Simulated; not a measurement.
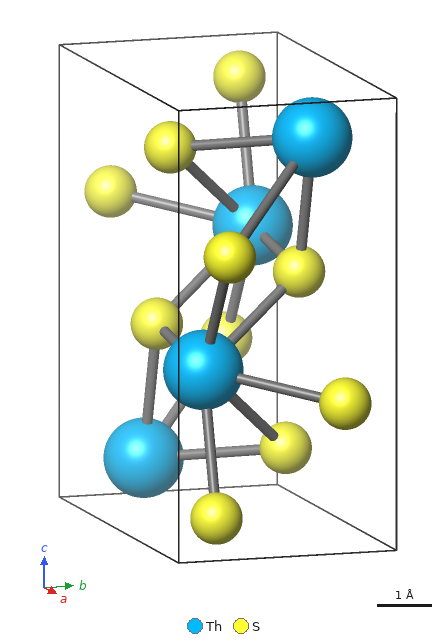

A ball-and-stick rendering, viewed slightly off an axis. The lines enclose the conventional unit cell; boundary atoms appear with their images. Cell: a = 7.29 Å, b = 4.31 Å, c = 8.65 Å, α = 90.00°, β = 90.00°, γ = 90.00°.

It goes back to a structure as deposited in the Crystallography Open Database, scaled to 102.0 % of the listed volume. Relaxation method: unnamed code, DFT, PAW plane waves, r2SCAN.

Caption:

The material is ThS$_{2}$. It belongs to space group Pnma (No. 62) and has a primitive orthorhombic lattice. The cell comprises 4 formula units: 4 Th, 8 S. The Th atoms are each bonded to nine S at about 2.8 to 3.3 Å. S takes two kinds of site: 4c with four Th in a distorted tetrahedral arrangement at about 2.8 to 2.9 Å; 4c with five Th at about 2.9 to 3.3 Å. The bonds build a three-dimensional framework.

Level of theory and settings: DFT, PAW plane waves, r2SCAN, plane waves to 500 eV, k-point mesh 4×6×3, cold smearing of 0.089 eV, no spin polarisation.

What is the electronic character?

A semiconductor at this level, with a gap of 1.41 eV on the k-mesh.

How are the electrons shared out in a Bader analysis?

Th +2.39 e; S -1.22 to -1.18 e.

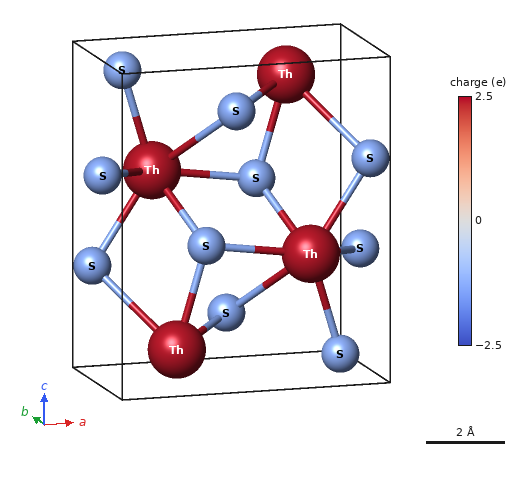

The atoms coloured by those charges. The run's cell of 12 atoms is drawn.

Is the structure relaxed at this level of theory?

Yes. The largest force is 0.01 eV/Å. The pressure is 0.0 GPa, close to zero.

Time and hardware: the run behind this (12 atoms in its input) needed 5.3 min of wall time on 2 threads (processor not recorded). Launch command: `dft run input.yaml --threads 2 --pin off --max-ram 2560MiB --backend cpu --events-out ev --progress --plain --runs-dir out`. The program was a development build.
